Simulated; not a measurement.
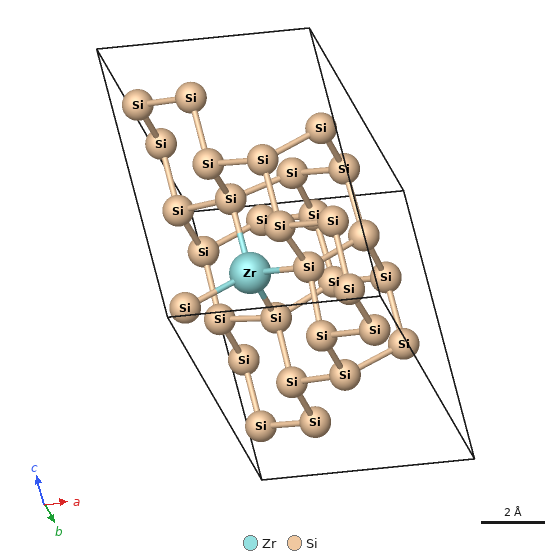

Shown here is a ball-and-stick view of the crystal, taken from a general direction. The wireframe shows the supercell. The host is Si, in a cell of 32 sites, and the cell is neutral.

> Identify the point defect.

Zirconium on a silicon site (a substitutional impurity). It is bonded to four Si in a tetrahedral arrangement at about 2.6 Å.

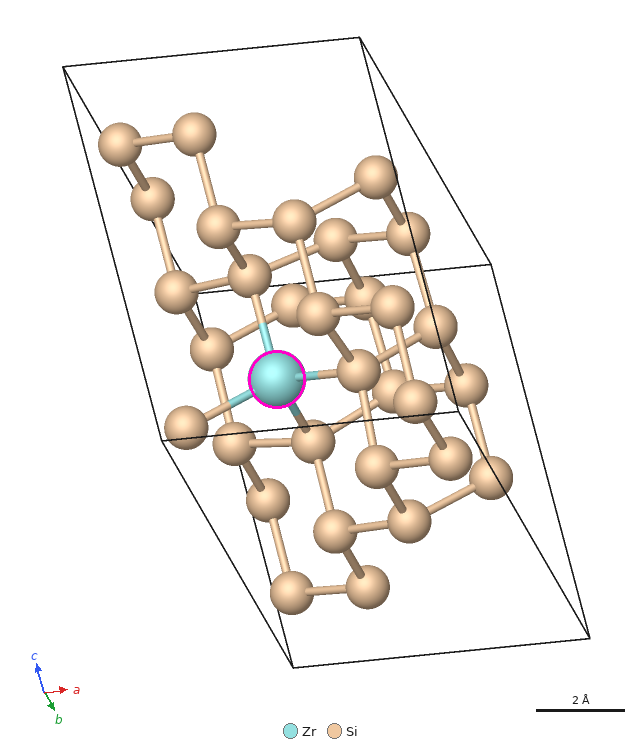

The same cell with a ring at the defect's site.

The atoms were relaxed in the host's cell with DFT PBEsol, scalar-relativistic, plane waves, PAW.

Run time: the PBEsol relaxation behind this (32 atoms in its input) needed 15 s on 8 threads of Arm Neoverse V1, with a peak memory of 1 GiB. The machine was shared, so the time is rough. The program was a development build.
